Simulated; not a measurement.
System: InGaAs₂, space group P-4m2 (No. 115).

Starting cell:
```
CELL_PARAMETERS angstrom
4.14412 0.00000 0.00000
0.00000 4.14412 0.00000
0.00000 0.00000 5.90400
ATOMIC_POSITIONS crystal
In 0.00000 0.00000 0.50000
Ga 0.50000 0.50000 0.00000
As 0.50000 0.00000 0.76971
As 0.00000 0.50000 0.23029
```

How it was computed, with an electronic-structure code: deformation of a crystal at fixed volume, lengths along the axis scaled against those across it, fractional coordinates fixed, by plane-wave density functional theory with PAW datasets, free energies less that of the undisturbed cell, pressure positive in compression; scalar-relativistic. Level: PBEsol, no spin polarisation.

wave cutoff 420 eV; k mesh 14×14×10; occupations Gaussian; smearing width 0.15 eV; k shift (0, 0, 0) (mesh steps); start relaxed; path tetragonal; axis direction (0, 0, 1) (Cartesian unit vector).

What does the calculation give for the energy change and pressure against relative axial ratio? The relative axial ratio takes the values 0.85, 0.92, 1.00, 1.20.

The energy change is 49.48 meV/atom at relative axial ratio 0.85 and 96.98 meV/atom at 1.20; the lowest computed point is at relative axial ratio 1.00 (0.00 meV/atom), and no other minimum shows. The pressure goes from −0.428 GPa at relative axial ratio 0.85 to −0.476 GPa at 1.20, not monotonically, with a high of −0.028 GPa at 1.00.

| axial ratio relative to the start | energy change (meV/atom) | pressure (GPa) |
| --- | --- | --- |
| 0.85 | 49.48 | −0.428 |
| 0.92 | 14.79 | −0.096 |
| 1.00 | 0.00 | −0.028 |
| 1.20 | 96.98 | −0.476 |

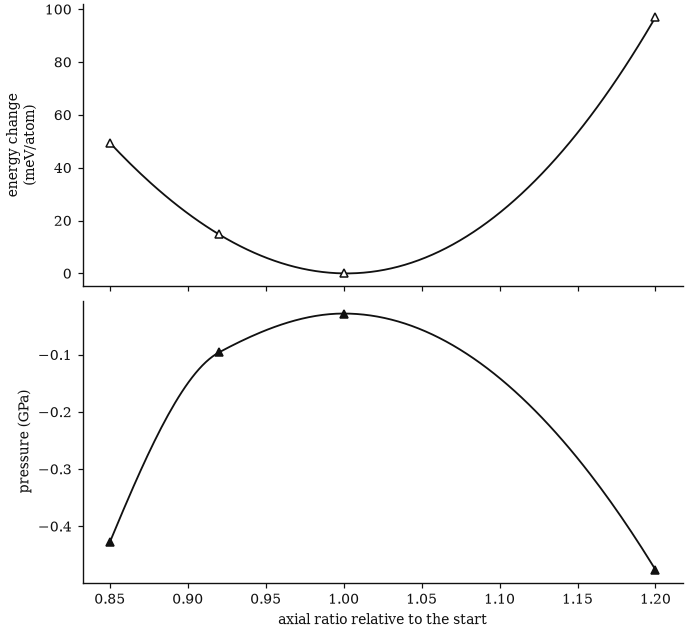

Limits of the calculation: the atomic fractions, and in a volume scan the shape, are frozen while scaling, which makes layered, chain and framework solids too stiff.

Run times: 4 of the runs behind this (PBEsol single point; inputs of 4 atoms) took 2 to 2.7 min of wall time each, on one thread of Intel Xeon at 2.5 GHz (Skylake/Cascade Lake). Launch command: `dft run input.yaml --threads 1 --pin off --max-ram 2560MiB --backend cpu --events-out ev --progress --plain --runs-dir out`. The hosts were shared with other jobs. The program was a development build.
